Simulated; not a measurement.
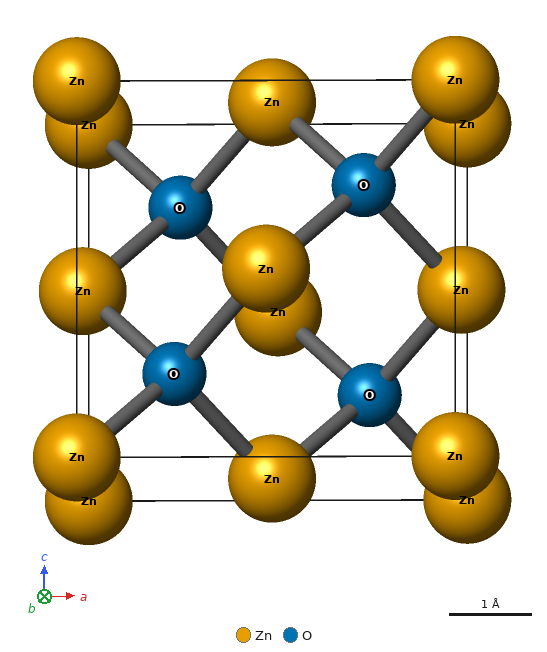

This is a symmetric starting cell of ZnO. Style: ball-and-stick. Shown: the conventional cell (4 times the calculation's cell), from a free direction. Lengths and directions refer to the drawn axes.

The calculation used DFT PBE, scalar-relativistic, plane waves, PAW. Set-up: plane-wave cutoff 420 eV; k-point mesh 10 × 10 × 10; occupations gaussian; smearing width 0.02 eV; no spin polarisation.

Change: All lengths are scaled by +0.7 % (volume +2.2 %), the atoms keeping their fractional coordinates. No relaxation follows. The starting cell wasn't computed here and needn't be at equilibrium, so the pressure needn't be due to the change alone.

### Predict the response.

The pressure is −3.5 GPa (not all of it need come from the change, since the unchanged cell can be under pressure at this level too). All forces vanish by symmetry. Among the bonded contacts that change: O–Zn 2.004 → 2.019 Å. The space group stays F-43m (No. 216).

The PBE single point behind this (2 atoms in its input) took 2 s of wall time on one thread (processor not recorded). The program was a development build.
